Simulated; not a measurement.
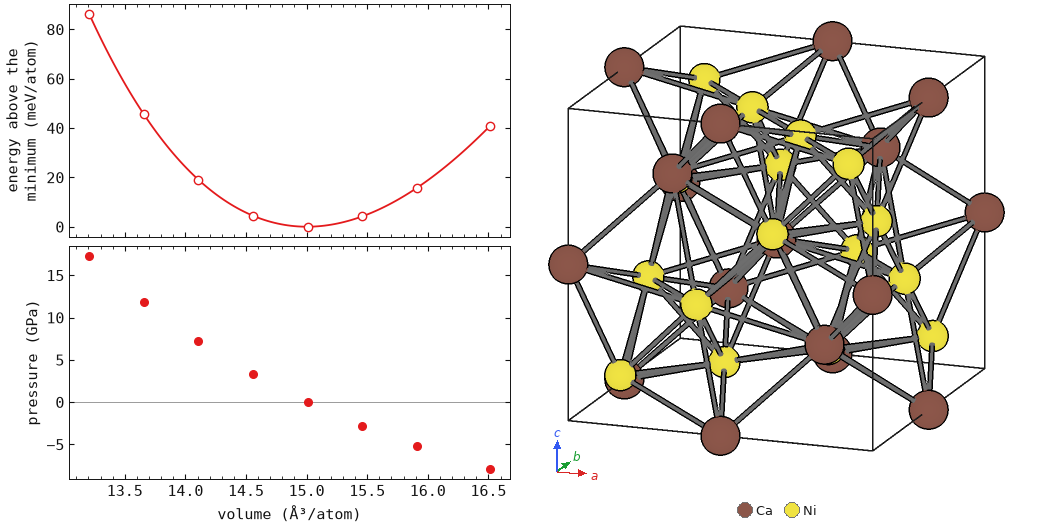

How it was computed, with an electronic-structure code: third-order Birch-Murnaghan fit to density functional energies at scaled volumes of the given relaxed cell, shape and atoms relaxed at each volume (as far as symmetry leaves them free); energies count from the fitted minimum; plane waves with PAW datasets, Γ-centred k mesh. Level: r2SCAN, no spin polarisation.

```csv
setting,value
wave cutoff,500 eV
k mesh,10×10×10
occupations,Gaussian
smearing width,0.1 eV
```

Cell as given: a = 5.031 Å, b = 5.031 Å, c = 5.031 Å, α = 60.00°, β = 60.00°, γ = 60.00°; 6 atoms.

**Figure.** Energy above the minimum and pressure against volume for CaNi₂, space group Fd-3m (No. 227). The conventional cell is drawn beside the plot.

A third-order Birch–Murnaghan fit gives V0 = 15.00 Å³/atom, B0 = 102 GPa and B′ = 4.4. The energy above the minimum is 86.1 meV/atom at volume 13.207 Å³/atom and 40.6 meV/atom at 16.509 Å³/atom; the lowest computed point is at volume 15.008 Å³/atom (0.0 meV/atom). The pressure falls from 17.24 GPa at volume 13.207 Å³/atom to −7.90 GPa at 16.509 Å³/atom, and changes sign near 15.01 Å³/atom. The solid is metallic at every point.

Note: no spin polarisation, a magnetic state may lie lower.

Wall times with 6 atoms in the input, where recorded: r2SCAN single point (7 runs), 18 to 30 s each; r2SCAN cell relaxation, 83 s. They ran on 2 threads of Arm Neoverse V1 or Intel Xeon at 2.5 GHz (Skylake/Cascade Lake). Each time covers all that its run computed. The hosts were shared, so the times are rough. The program was a development build.
